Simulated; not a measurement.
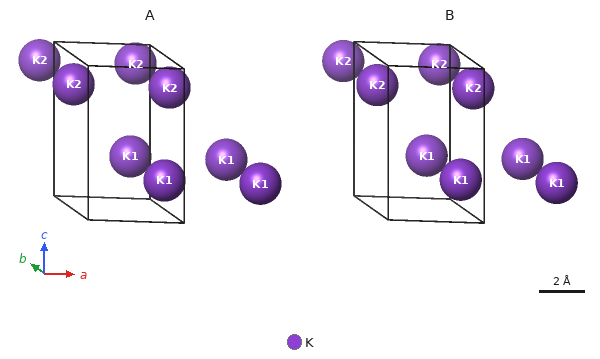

Two geometries of solid K (set up in Cmcm) (cell charge +0.5) (coarse preliminary run), drawn at one scale. One is the start of a relaxation, the other its converged end. A spheres-only model of the cell of the calculation, repeated 2 × 2 × 1 with one cell outlined, seen slightly off an axis.

These are results of an electronic-structure code, DFT PBE, scalar-relativistic, plane waves, PAW, not measurements. (plane-wave cutoff 571.4 eV; k-point mesh 2 × 2 × 1; occupations gaussian; smearing width 0.1 eV; no spin polarisation; atoms relaxed in a fixed cell; force threshold 0.004 eV/Å; at most 5 steps)

Question: Which geometry has the lower energy?

Answer: Structure A is the relaxed one. Case: input drawn at random. The largest moves, 0.22 Å, are those of K1 and K2. K1 goes along [1 −1 0]. The cell doesn't change. Among the contacts that change: K1–K2 4.524 → 4.280 Å, K1–K2 (another image) 4.410 → 4.533 Å. The space group stays Cmcm (No. 63). After 2 accepted moves (3 points after the start) the energy has fallen by 4.5 meV per atom. The largest force component goes from 0.04 to 0.0017 eV/Å. 1 step only repeated the SCF at the same geometry. The run took about 7 core-seconds on a shared host.

Limits of the set-up: the k-point mesh may be coarse for a cell with partly filled bands; the cell is charged, on a uniform background, and energies carry no finite-size correction.
